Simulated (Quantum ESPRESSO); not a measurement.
## Projected density-of-states run, with input and output: TiAl (part 2 of 2)

Continued. System: TiAl (P4/mmm, 2 atoms in the cell). Method: Kohn-Sham DFT of a periodic cell, PBE with D3(BJ), PseudoDojo 0.5 SR PBE standard, no spin polarisation (Quantum ESPRESSO 7.5); cutoff 1142.88 eV, 9×9×7 k-mesh, cold smearing of 0.05 eV. The structure derives from an entry of the Crystallography Open Database.

Geometry of the input (Å; fractional positions):
```
2.8373  0.0000  0.0000
0.0000  2.8373  0.0000
0.0000  0.0000  4.0591
Ti 0.0000  0.0000  0.0000
Al 0.5000  0.5000  0.5000
```

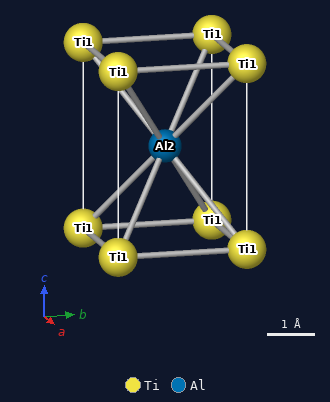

The input geometry (ball-and-stick view of the cell of the calculation, seen slightly off an axis; atoms are numbered from 1 in the order of the input).

### Output, continued
```
   -45.7062 -22.1216 -21.8944 -21.7465   4.1409   7.0468  10.7315  11.0163
    11.9519  12.7302  13.2187  16.4730  19.0137

          k = 0.1111 0.3333 0.0000 (  2865 PWs)   bands (ev):

   -45.6883 -22.0889 -22.0471 -21.7328   4.1774   9.1515   9.6228  10.4842
    12.6636  12.6680  14.3552  15.5721  17.0987

          k = 0.1111 0.3333 0.0999 (  2862 PWs)   bands (ev):

   -45.6882 -22.0915 -22.0467 -21.7327   4.3089   9.0837   9.3861  10.6847
    12.4971  12.7449  14.3590  14.8241  18.1711

          k = 0.1111 0.3333 0.1997 (  2863 PWs)   bands (ev):

   -45.6880 -22.0972 -22.0458 -21.7324   4.6478   8.5416   9.4303  10.8942
    12.2495  12.8294  13.5731  14.9765  18.4254

          k = 0.1111 0.3333 0.2996 (  2870 PWs)   bands (ev):

   -45.6878 -22.1018 -22.0451 -21.7321   4.9892   8.0460   9.5515  10.9183
    12.1942  12.8824  12.9661  15.3410  17.7724

          k = 0.1111 0.4444 0.0000 (  2873 PWs)   bands (ev):

   -45.6762 -22.1444 -22.0769 -21.7234   5.6618   7.4232   9.3967  10.8510
    12.2431  12.7806  14.9738  16.5590  16.8649

          k = 0.1111 0.4444 0.0999 (  2875 PWs)   bands (ev):

   -45.6761 -22.1439 -22.0792 -21.7232   5.7391   7.4779   9.3931  10.8411
    12.3421  12.6751  14.6240  15.7275  17.1831

          k = 0.1111 0.4444 0.1997 (  2868 PWs)   bands (ev):

   -45.6759 -22.1429 -22.0846 -21.7229   5.8821   7.7264   9.3659  10.7095
    12.4143  12.6318  13.7371  15.1934  16.8392

          k = 0.1111 0.4444 0.2996 (  2884 PWs)   bands (ev):

   -45.6757 -22.1421 -22.0889 -21.7227   5.9571   8.1862   9.2163  10.4249
    12.3378  12.8520  13.1242  14.8325  16.6374

          k = 0.2222 0.2222 0.0000 (  2859 PWs)   bands (ev):

   -45.6907 -22.0915 -21.8875 -21.8740   3.7312   9.9953  10.0175  10.6123
    11.9806  12.6360  14.7566  15.6060  16.5322

          k = 0.2222 0.2222 0.0999 (  2868 PWs)   bands (ev):

   -45.6907 -22.0942 -21.8871 -21.8738   3.8764   9.2844  10.5378  10.6148
    11.8036  12.6498  14.8202  15.1089  16.8279

          k = 0.2222 0.2222 0.1997 (  2858 PWs)   bands (ev):

   -45.6904 -22.1001 -21.8865 -21.8734   4.2627   8.3775  10.6157  11.1075
    11.4977  12.6809  13.7581  15.8949  17.0052

          k = 0.2222 0.2222 0.2996 (  2858 PWs)   bands (ev):

   -45.6903 -22.1048 -21.8859 -21.8731   4.6801   7.6463  10.6091  11.3106
    11.8307  12.6836  12.7893  16.6311  17.0747

          k = 0.2222 0.3333 0.0000 (  2867 PWs)   bands (ev):

   -45.6725 -22.0736 -22.0300 -21.8635   4.8067   9.4342   9.9123  10.7872
    11.7950  12.3177  14.3896  16.5847  16.9812

          k = 0.2222 0.3333 0.0999 (  2867 PWs)   bands (ev):

   -45.6724 -22.0760 -22.0296 -21.8633   4.9247   9.4328   9.5926  11.0229
    11.6829  12.4344  14.5605  15.4941  17.1350

          k = 0.2222 0.3333 0.1997 (  2869 PWs)   bands (ev):

   -45.6722 -22.0814 -22.0289 -21.8628   5.2262   8.8820   9.6104  11.3912
    11.5500  12.6394  14.1228  15.0835  17.0339

          k = 0.2222 0.3333 0.2996 (  2871 PWs)   bands (ev):

   -45.6720 -22.0857 -22.0283 -21.8625   5.5251   8.4127   9.6320  11.4956
    11.9966  12.7648  12.9901  15.4186  17.1766

          k = 0.2222 0.4444 0.0000 (  2865 PWs)   bands (ev):

   -45.6605 -22.1256 -22.0618 -21.8526   6.2067   7.9175   9.7615  11.2002
    11.7583  11.8568  14.8503  17.6616  17.9319

          k = 0.2222 0.4444 0.0999 (  2876 PWs)   bands (ev):

   -45.6604 -22.1252 -22.0641 -21.8524   6.2734   7.9976   9.5295  11.4452
    11.7041  11.9982  14.7958  16.4334  17.7915

          k = 0.2222 0.4444 0.1997 (  2876 PWs)   bands (ev):

   -45.6602 -22.1243 -22.0692 -21.8520   6.4112   8.2182   9.2093  11.3963
    11.8380  12.6104  14.2498  15.3877  16.9395

          k = 0.2222 0.4444 0.2996 (  2876 PWs)   bands (ev):

   -45.6601 -22.1236 -22.0732 -21.8516   6.5049   8.4679   9.0250  11.1976
    12.3083  13.2104  13.2375  14.7972  16.6809

          k = 0.3333 0.3333 0.0000 (  2861 PWs)   bands (ev):

   -45.6544 -22.0561 -22.0151 -22.0049   5.7877   9.4603  10.2106  10.6658
    11.2220  12.3102  14.3403  16.3093  17.3023

          k = 0.3333 0.3333 0.0999 (  2863 PWs)   bands (ev):

   -45.6544 -22.0583 -22.0148 -22.0047   5.8838   9.3362  10.1907  10.3452
    11.7262  12.4440  14.5253  15.8966  16.4511

          k = 0.3333 0.3333 0.1997 (  2868 PWs)   bands (ev):

   -45.6542 -22.0634 -22.0140 -22.0042   6.1254   8.9784   9.6864  10.9021
    12.2490  12.6939  14.7472  15.1213  15.4158

          k = 0.3333 0.3333 0.2996 (  2876 PWs)   bands (ev):

   -45.6540 -22.0674 -22.0135 -22.0038   6.3584   8.6555   9.4136  11.8795
    12.4941  12.8566  13.2547  14.9450  15.9911

          k = 0.3333 0.4444 0.0000 (  2865 PWs)   bands (ev):

   -45.6426 -22.1042 -22.0446 -21.9971   6.9548   8.6587  10.2531  10.7111
    11.1315  12.0049  14.6703  16.7840  17.5274

          k = 0.3333 0.4444 0.0999 (  2870 PWs)   bands (ev):

   -45.6425 -22.1039 -22.0468 -21.9968   7.0229   8.6972   9.6372  10.9554
    11.6645  12.2298  14.7401  15.9578  17.1776

          k = 0.3333 0.4444 0.1997 (  2875 PWs)   bands (ev):

   -45.6424 -22.1031 -22.0516 -21.9963   7.1853   8.7233   9.0537  11.2858
    12.4972  12.8011  14.6870  14.9249  16.0006

          k = 0.3333 0.4444 0.2996 (  2871 PWs)   bands (ev):

   -45.6422 -22.1026 -22.0554 -21.9959   7.3273   8.6892   8.7480  12.1529
    12.7370  13.4976  13.7331  14.2109  16.0360

          k = 0.4444 0.4444 0.0000 (  2847 PWs)   bands (ev):

   -45.6309 -22.0909 -22.0893 -22.0334   7.5598   9.4933  10.4218  10.6220
    10.7649  11.3672  14.9023  16.0350  17.0261

          k = 0.4444 0.4444 0.0999 (  2855 PWs)   bands (ev):

   -45.6308 -22.0906 -22.0890 -22.0354   7.6555   9.2570   9.6814  10.7044
    11.7284  11.9688  14.9174  15.0369  16.8573

          k = 0.4444 0.4444 0.1997 (  2873 PWs)   bands (ev):

   -45.6306 -22.0900 -22.0884 -22.0401   7.9011   8.8229   9.0638  11.3468
    12.9694  13.0250  13.8565  14.9955  15.6664

          k = 0.4444 0.4444 0.2996 (  2863 PWs)   bands (ev):

   -45.6305 -22.0895 -22.0880 -22.0437   8.1615   8.5204   8.7456  12.4526
    13.0736  13.7793  13.9783  14.4389  15.4132

     the Fermi energy is    10.9074 ev

!    total energy              =    -123.46962780 Ry
     estimated scf accuracy    <          9.0E-11 Ry
     smearing contrib. (-TS)   =      -0.00005854 Ry
     internal energy E=F+TS    =    -123.46956926 Ry

     The total energy is F=E-TS. E is the sum of the following terms:
     one-electron contribution =     -57.67941044 Ry
     hartree contribution      =      33.59657728 Ry
     xc contribution           =     -19.68041317 Ry
     ewald contribution        =     -79.64169124 Ry
     DFT-D3 Dispersion         =      -0.06463169 Ry

     convergence has been achieved in   9 iterations

     Forces acting on atoms (cartesian axes, Ry/au):

     atom    1 type  1   force =     0.00000000    0.00000000    0.00000000
     atom    2 type  2   force =     0.00000000    0.00000000    0.00000000

     Total force =     0.000000     Total SCF correction =     0.000000

     Computing stress (Cartesian axis) and pressure

          total   stress  (Ry/bohr**3)                   (kbar)     P=      -48.90
  -0.00035395   0.00000000   0.00000000          -52.07        0.00        0.00
   0.00000000  -0.00035395   0.00000000            0.00      -52.07        0.00
   0.00000000   0.00000000  -0.00028933            0.00        0.00      -42.56

=------------------------------------------------------------------------------=
   JOB DONE.
=------------------------------------------------------------------------------=
```

### File nscf.out
```
This program is part of the open-source Quantum ESPRESSO suite
     for quantum simulation of materials; please cite
         "P. Giannozzi et al., J. Phys.:Condens. Matter 21 395502 (2009);
         "P. Giannozzi et al., J. Phys.:Condens. Matter 29 465901 (2017);
         "P. Giannozzi et al., J. Chem. Phys. 152 154105 (2020);
          URL
     in publications or presentations arising from this work. More details at

     Atomic positions and unit cell read from directory:
     ./tmp/pwscf.save/

     Message from routine setup:
     using ibrav=0 with symmetry is DISCOURAGED, use correct ibrav instead
     [opt_tetra]  Optimized tetrahedron method is used.

     G-vector sticks info
     --------------------
     sticks:   dense  smooth     PW     G-vecs:    dense   smooth      PW
     Sum         769     769    233                22997    22997    3809

     Using Slab Decomposition

     bravais-lattice index     =            0
     lattice parameter (alat)  =       5.3617  a.u.
     unit-cell volume          =     220.5144 (a.u.)^3
     number of atoms/cell      =            2
     number of atomic types    =            2
     number of electrons       =        15.00
     number of Kohn-Sham states=           13
     kinetic-energy cutoff     =      84.0000  Ry
     charge density cutoff     =     336.0000  Ry
     Exchange-correlation= PBE
                           (   1   4   3   4   0   0   0)

     celldm(1)=   5.361720  celldm(2)=   0.000000  celldm(3)=   0.000000
     celldm(4)=   0.000000  celldm(5)=   0.000000  celldm(6)=   0.000000

     crystal axes: (cart. coord. in units of alat)
               a(1) = (   1.000000   0.000000   0.000000 )
               a(2) = (   0.000000   1.000000   0.000000 )
               a(3) = (   0.000000   0.000000   1.430621 )

     reciprocal axes: (cart. coord. in units 2 pi/alat)
               b(1) = (  1.000000  0.000000  0.000000 )
               b(2) = (  0.000000  1.000000  0.000000 )
               b(3) = (  0.000000  0.000000  0.698997 )

     PseudoPot. # 1 for Ti read from file:
     Ti.upf
     Pseudo is Norm-conserving + core correction, Zval = 12.0
     Generated using ONCVPSP code by D. R. Hamann
     Using radial grid of 1586 points,  6 beta functions with:
                l(1) =   0
                l(2) =   0
                l(3) =   1
                l(4) =   1
                l(5) =   2
                l(6) =   2

     PseudoPot. # 2 for Al read from file:
     Al.upf
     Pseudo is Norm-conserving + core correction, Zval =  3.0
     Generated using ONCVPSP code by D. R. Hamann
     Using radial grid of 1876 points,  6 beta functions with:
                l(1) =   0
                l(2) =   0
                l(3) =   1
                l(4) =   1
                l(5) =   2
                l(6) =   2

     atomic species   valence    mass     pseudopotential
     Ti               12.00    47.86700     Ti( 1.00)
     Al                3.00    26.98150     Al( 1.00)

     16 Sym. Ops., with inversion, found

   Cartesian axes

     site n.     atom                  positions (alat units)
         1        Ti     tau(   1) = (   0.0000000   0.0000000   0.0000000  )
         2        Al     tau(   2) = (   0.5000000   0.5000000   0.7153103  )

     --------------------------------------------
     DFT-D3 Dispersion Correction (3-body terms):
     --------------------------------------------
       Reference C6 values for interpolation:

         atom   Coordination number   C6
         Al         0.000          1081.08
         Al         0.965           875.51
         Al         1.931           513.50
         Al         2.915           307.19
         Ti         0.000          2723.84
         Ti         1.830           604.00
         Ti         3.868           643.18

       Values used:

         atom   Coordination number  R0_AB[au]  C6      C8
         Ti        10.653            3.557    643.18  76289.64
         Al         9.732            3.789    307.19  29441.29

         Molecular C6 ( Ry / a.u.^6 ) =      1837.45

     number of k points=   216 (tetrahedron method)

     Number of k-points >= 100: set verbosity='high' to print them.

     Dense  grid:    22997 G-vectors     FFT dimensions: (  32,  32,  45)

     The potential is recalculated from file :
     ./tmp/pwscf.save/charge-density

     Starting wfcs are   14 randomized atomic wfcs

     Band Structure Calculation
     Davidson diagonalization with overlap

     ethr =  6.67E-11,  avg # of iterations = 37.0

     End of band structure calculation

     Number of k-points >= 100: set verbosity='high' to print the bands.

     the Fermi energy is    10.9047 ev
     (compare with:    10.9074 eV, computed in scf)

=------------------------------------------------------------------------------=
   JOB DONE.
=------------------------------------------------------------------------------=
```

### File projwfc.out
```
This program is part of the open-source Quantum ESPRESSO suite
     for quantum simulation of materials; please cite
         "P. Giannozzi et al., J. Phys.:Condens. Matter 21 395502 (2009);
         "P. Giannozzi et al., J. Phys.:Condens. Matter 29 465901 (2017);
         "P. Giannozzi et al., J. Chem. Phys. 152 154105 (2020);
          URL
     in publications or presentations arising from this work. More details at

     ./tmp/pwscf.save/

     IMPORTANT: XC functional enforced from input :
     Exchange-correlation= PBE
                           (   1   4   3   4   0   0   0)
     Any further DFT definition will be discarded
     Please, verify this is what you really want

     G-vector sticks info
     --------------------
     sticks:   dense  smooth     PW     G-vecs:    dense   smooth      PW
     Sum         769     769    233                22997    22997    3809

     Using Slab Decomposition

     Optimized tetrahedron method (read from file)
     [opt_tetra]  Optimized tetrahedron method is used.

     Calling projwave ....

  Problem Sizes
  natomwfc =           14
  nbnd     =           13
  nkstot   =          216
  npwx     =         2886
  nkb      =           36

     Atomic states used for projection
     (read from pseudopotential files):

     state #   1: atom   1 (Ti ), wfc  1 (l=0 m= 1)
     state #   2: atom   1 (Ti ), wfc  2 (l=1 m= 1)
     state #   3: atom   1 (Ti ), wfc  2 (l=1 m= 2)
     state #   4: atom   1 (Ti ), wfc  2 (l=1 m= 3)
     state #   5: atom   1 (Ti ), wfc  3 (l=2 m= 1)
     state #   6: atom   1 (Ti ), wfc  3 (l=2 m= 2)
     state #   7: atom   1 (Ti ), wfc  3 (l=2 m= 3)
     state #   8: atom   1 (Ti ), wfc  3 (l=2 m= 4)
     state #   9: atom   1 (Ti ), wfc  3 (l=2 m= 5)
     state #  10: atom   1 (Ti ), wfc  4 (l=0 m= 1)
     state #  11: atom   2 (Al ), wfc  1 (l=0 m= 1)
     state #  12: atom   2 (Al ), wfc  2 (l=1 m= 1)
     state #  13: atom   2 (Al ), wfc  2 (l=1 m= 2)
     state #  14: atom   2 (Al ), wfc  2 (l=1 m= 3)

[... projections at each k point ...]
Lowdin Charges:

     Atom #   1: total charge =  11.4567, s =  2.4525,
     Atom #   1: total charge =  11.4567, p =  5.9875, pz=  1.9961, px=  1.9957, py=  1.9957,
     Atom #   1: total charge =  11.4567, d =  3.0167, dz2=  0.5320, dxz=  0.5856, dyz=  0.5856, dx2-y2=  0.8855, dxy=  0.4281,
     Atom #   2: total charge =   3.4635, s =  0.9613,
     Atom #   2: total charge =   3.4635, p =  2.5022, pz=  0.9745, px=  0.7638, py=  0.7638,
     Atom #   2: total charge =   3.4635, d =  0.0000, dz2=  0.0000, dxz=  0.0000, dyz=  0.0000, dx2-y2=  0.0000, dxy=  0.0000,
     Spilling Parameter:   0.0053

=------------------------------------------------------------------------------=
   JOB DONE.
=------------------------------------------------------------------------------=
```

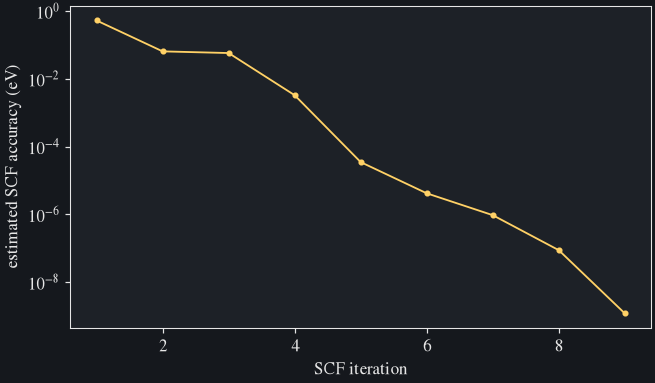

Convergence of the self-consistent field: estimated SCF accuracy against the iteration. The field takes 9 iterations in all.

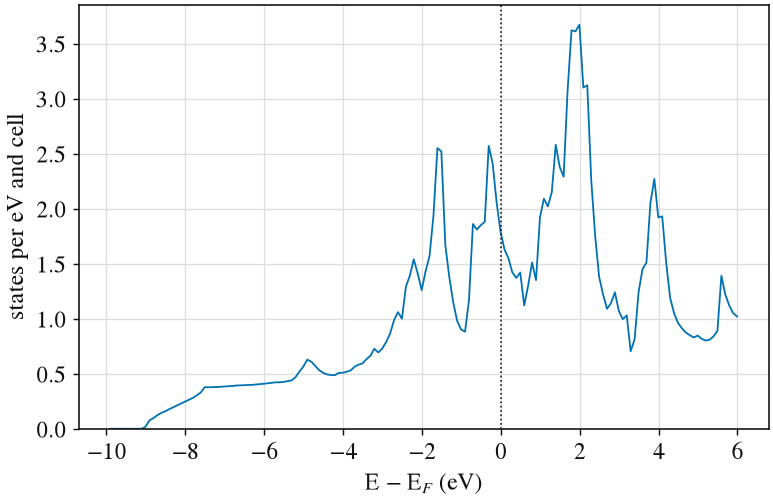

Density of states from the levels on the mesh of the run, whose fine structure reflects that mesh, with energies from the Fermi level of the run. At the top of the window the curve may fall because the computed bands end.

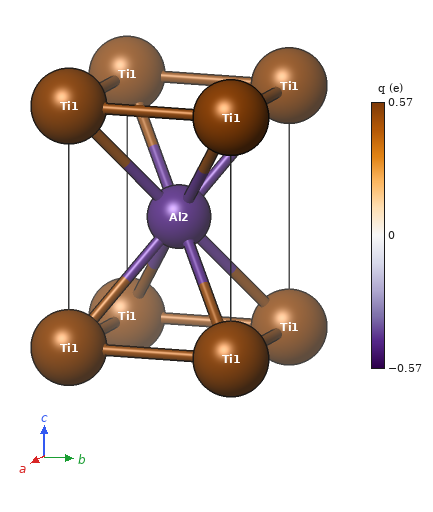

Löwdin charges, as the colour of each atom (ball-and-stick view of the cell of the calculation, seen slightly off an axis; atoms are numbered from 1 in the order of the input). By element: Ti +0.54 and Al −0.46 e.

### Summary

```csv
quantity,value
outcome,converged
space group (tolerance 0.01 Å),P4/mmm (123)
electrons treated,15
free energy,−1679.8899 eV
Fermi energy,10.907 eV
gap on the k-point mesh,none (metallic)
pressure,−4.89 GPa
largest force (length of the vector),under 0.001 eV/Å
wall time,86 s
peak memory,0.16 GiB
```

Hardware: one thread of Arm Neoverse V1. The host was shared with other jobs.
